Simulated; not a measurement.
## MoS2: geometry relaxation (part 2 of 2)

MoS2 (P6₃/mmc, 6 atoms in the cell); DFT PBE, scalar-relativistic, plane waves, PAW, no spin polarisation; cutoff 420 eV, 12×12×2 k-mesh, Gaussian smearing of 0.02 eV. The structure derives from a Materials Project entry. It belongs to a series of runs on one base structure; here: strain along c alone, the other axes held, atoms relaxed: +6.0 %.

Geometry of the input (Å; fractional positions):
```
3.1851  0.0000  0.0000
-1.5925  2.7584  0.0000
0.0000  0.0000  15.6965
Mo 0.6667  0.3333  0.2500
Mo 0.3333  0.6667  0.7500
S  0.6667  0.3333  0.6485
S  0.3333  0.6667  0.3515
S  0.6667  0.3333  0.8515
S  0.3333  0.6667  0.1485
```

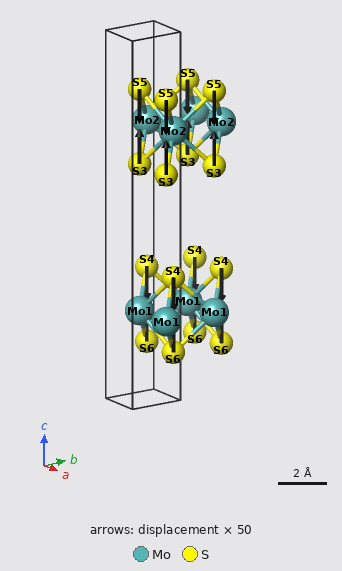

The starting structure with the displacements as black arrows, magnified 50 times (ball-and-stick view of the cell of the calculation, repeated 2 × 2 × 1, seen slightly off an axis). The largest moves, 0.030 Å, are those of S3, S4, S5 and S6. Mo stays in place. The cell stays as it was. Among the contacts that change: Mo1–S4 2.433 → 2.413 Å. The space group stays P6_3/mmc (No. 194). After 3 geometry steps the energy has fallen by 32.3 meV per cell of the calculation. The largest force component goes from 0.53 to 0.0027 eV/Å. (Atoms are counted from 1 in the order of the input.)

```
SCF converged after 5 iterations
Free energy (F): -13525.639788 eV
Harris-Foulkes:  -13525.639788 eV  (|F-HF|=2.26e-9)
Internal energy: -13525.639788 eV  (E = F + TS)
E sigma→0 (E₀):  -13525.639788 eV
Fermi energy:    7.522725 eV
--- Per-component energies (eV) ---
  E_band       = -498.474411
  E_kinetic    = 1309.764824
  E_local      = -6572.029123  (includes V_loc(G=0)·N_el)
  E_nonlocal   = 398.124067
  E_hartree    = 2740.446598
  E_xc         = -756.072336
  E_vxc        = -808.687903  (∫ρ·V_xc dr)
  E_paw        = -8802.940508  (= ΣΔE_a)
  E_vpaw       = -306.535053  (= ΣTr[D̂ρ^β])
  E_aug_tail   = 0.000084  (compensation charges beyond the density's cutoff)
  E_ewald      = -1842.933392
  E_smearing   = -0.000000  (= −TS)
  E_closure    = 0.000000  (closes the sum)
  Σ components = -13525.639788   (vs F -13525.639788, Δ=0.00e0)
--- Forces (eV/Å), atoms counted from 1 ---
  atom   1  Mo    -0.00000000    -0.00000000     0.00000000
  atom   2  Mo     0.00000000     0.00000000     0.00000000
  atom   3  S      0.00000000    -0.00000000    -0.00266588
  atom   4  S     -0.00000000     0.00000000     0.00266588
  atom   5  S     -0.00000000    -0.00000000     0.00266588
  atom   6  S     -0.00000000     0.00000000    -0.00266588
  max |Σ_I F_I| component: 1.50e-17 eV/Å
--- Stress (GPa, compression-positive) ---
       -0.015918       0.000000       0.000000
        0.000000      -0.015918       0.000000
        0.000000       0.000000      -0.028963
  P = ⅓ Tr σ = -0.0203 GPa (-0.203 kbar)
--- Band table (eV; the first three rows and the last of 38) ---
  k-point 0: bands = ["-54.2448", "-54.2448", "-28.3794", "-28.3794", "-28.1751", "-28.1751", "-28.1751", "-28.1751", "-7.4510", "-7.4433", "-6.1498", "-6.1352", "0.9950", "1.0799", "4.0203", "4.0203", "4.0205", "4.0205", "4.6958", "5.0409", "5.1238", "5.1238", "5.1245", "5.1245", "6.5054", "6.7623", "9.3820", "9.3820", "9.3827", "9.3827", "9.6285", "9.6285"]
  k-point 1: bands = ["-54.2448", "-54.2448", "-28.3794", "-28.3794", "-28.1751", "-28.1751", "-28.1751", "-28.1751", "-7.4472", "-7.4472", "-6.1425", "-6.1425", "1.0366", "1.0366", "4.0204", "4.0204", "4.0204", "4.0204", "4.8569", "4.8569", "5.1242", "5.1242", "5.1242", "5.1242", "6.6465", "6.6465", "9.3823", "9.3823", "9.3823", "9.3823", "9.6304", "9.6304"]
  k-point 2: bands = ["-54.2423", "-54.2423", "-28.3745", "-28.3744", "-28.2004", "-28.2004", "-28.1808", "-28.1808", "-7.3491", "-7.3414", "-6.1077", "-6.0936", "1.1117", "1.1962", "3.7929", "3.7934", "4.1269", "4.1272", "4.2855", "4.4485", "4.9615", "4.9623", "5.3862", "5.5516", "6.4731", "6.6867", "9.2390", "9.2620", "9.3198", "9.3979", "9.5128", "9.5176"]
  k-point 37: bands = ["-54.2031", "-54.2031", "-28.4523", "-28.4523", "-28.4098", "-28.4098", "-28.2959", "-28.2959", "-5.3256", "-5.3256", "-5.2446", "-5.2446", "1.2462", "1.2462", "2.0606", "2.0606", "2.5786", "2.5786", "3.0866", "3.0866", "3.7691", "3.7691", "4.4887", "4.4887", "6.6098", "6.6098", "8.2837", "8.2837", "9.6895", "9.6895", "10.1540", "10.1540"]
--- Relaxed structure (4 steps of the walk, 4 accepted, 0 SCFs on fresh bases) ---
  F+E_penalty+E_count = -13525.63978755 eV   max|allowed force component| = 2.666e-3 eV/Å
  atoms:
    - { symbol: Mo, position: [0.6666666666666666, 0.3333333333333333, 0.24999999999999997] }
    - { symbol: Mo, position: [0.3333333333333333, 0.6666666666666666, 0.7499999999999999] }
    - { symbol: S, position: [0.6666666666666666, 0.3333333333333333, 0.6504516177609413] }
    - { symbol: S, position: [0.3333333333333333, 0.6666666666666666, 0.34954838223905865] }
    - { symbol: S, position: [0.6666666666666666, 0.3333333333333333, 0.8495483822390585] }
    - { symbol: S, position: [0.3333333333333333, 0.6666666666666666, 0.15045161776094126] }
```

Trajectory as extended XYZ (Å, eV, eV/Å), 4 frames, from step=1 to step=4
```
6
Lattice="3.1851 0.0000 0.0000 -1.5925 2.7584 0.0000 0.0000 0.0000 15.6965" Properties=species:S:1:pos:R:3:forces:R:3 step=1 energy=-13525.60752
Mo    1.5925    0.9194    3.9241    0.0000   0.0000   0.0000
Mo    0.0000    1.8389   11.7724    0.0000   0.0000   0.0000
S     1.5925    0.9194   10.1798    0.0000   0.0000   0.5327
S     0.0000    1.8389    5.5167    0.0000   0.0000  -0.5327
S     1.5925    0.9194   13.3649    0.0000   0.0000  -0.5327
S     0.0000    1.8389    2.3315    0.0000   0.0000   0.5327
6
Lattice="3.1851 0.0000 0.0000 -1.5925 2.7584 0.0000 0.0000 0.0000 15.6965" Properties=species:S:1:pos:R:3:forces:R:3 step=2 energy=-13525.63114
Mo    1.5925    0.9194    3.9241    0.0000   0.0000   0.0000
Mo    0.0000    1.8389   11.7724    0.0000   0.0000   0.0000
S     1.5925    0.9194   10.2248    0.0000   0.0000  -0.2868
S     0.0000    1.8389    5.4717    0.0000   0.0000   0.2868
S     1.5925    0.9194   13.3199    0.0000   0.0000   0.2868
S     0.0000    1.8389    2.3766    0.0000   0.0000  -0.2868
6
Lattice="3.1851 0.0000 0.0000 -1.5925 2.7584 0.0000 0.0000 0.0000 15.6965" Properties=species:S:1:pos:R:3:forces:R:3 step=3 energy=-13525.63979
Mo    1.5925    0.9194    3.9241    0.0000   0.0000   0.0000
Mo    0.0000    1.8389   11.7724    0.0000   0.0000   0.0000
S     1.5925    0.9194   10.2098    0.0000   0.0000  -0.0027
S     0.0000    1.8389    5.4867    0.0000   0.0000   0.0027
S     1.5925    0.9194   13.3349    0.0000   0.0000   0.0027
S     0.0000    1.8389    2.3616    0.0000   0.0000  -0.0027
6
Lattice="3.1851 0.0000 0.0000 -1.5925 2.7584 0.0000 0.0000 0.0000 15.6965" Properties=species:S:1:pos:R:3:forces:R:3 step=4 energy=-13525.63979
Mo    1.5925    0.9194    3.9241    0.0000   0.0000   0.0000
Mo    0.0000    1.8389   11.7724    0.0000   0.0000   0.0000
S     1.5925    0.9194   10.2098    0.0000   0.0000  -0.0027
S     0.0000    1.8389    5.4867    0.0000   0.0000   0.0027
S     1.5925    0.9194   13.3349    0.0000   0.0000   0.0027
S     0.0000    1.8389    2.3616    0.0000   0.0000  -0.0027
```

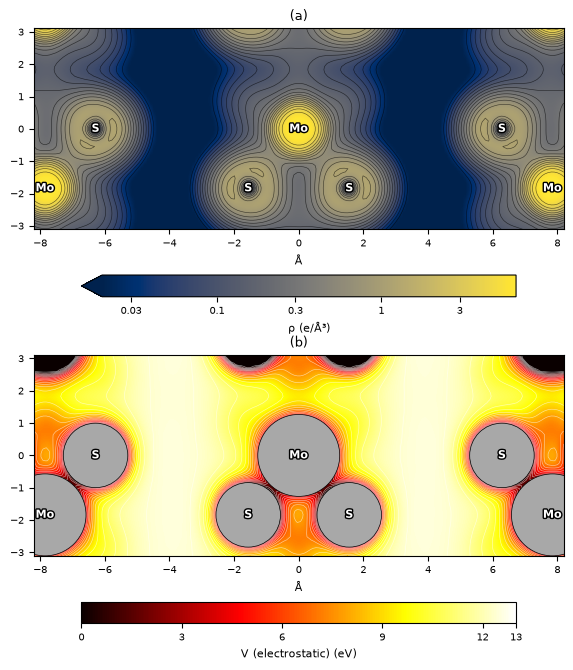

(a) valence pseudo-density; (b) electrostatic potential energy of an electron on the (110) plane of the conventional cell. Grey discs, where drawn, cover atomic cores. Mo–S (2.41 Å): the density is about 0.6 e/Å³ at the midpoint. The density dies away to nearly zero in the voids. Outside the cores the potential energy rises away from the atoms and is highest about 2.5 Å from the nearest atoms; outside the discs it spans about 12 eV, and its zero is arbitrary. In a PAW calculation such maps are meaningful between the atoms, not at the nuclei.

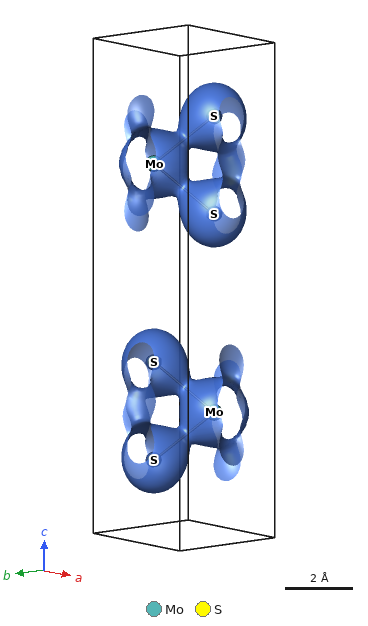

Isosurface of the valence charge density (pseudo) at 0.5 e/Å³ (blue), seen at an oblique angle. Sticks mark near contacts. The outline is the cell set on symmetry axes. At this value the density is joined into sheets; it holds about 70 % of the electrons treated as valence (semicore included). On the grid the lowest density along these lines, outside the cores, is 0.6 e/Å³ (Mo–S, 2.41 Å).

Timing: the PBE relaxation behind this (6 atoms in its input) took 32 s (wall time) on one thread of Arm Neoverse V2, with a peak memory of 0.46 GiB. The command was `dft run input.yaml --threads 1 --pin off --max-ram 2560MiB --backend cpu --events-out ev --progress --plain --runs-dir out`. The host was shared, and the program was a development build.
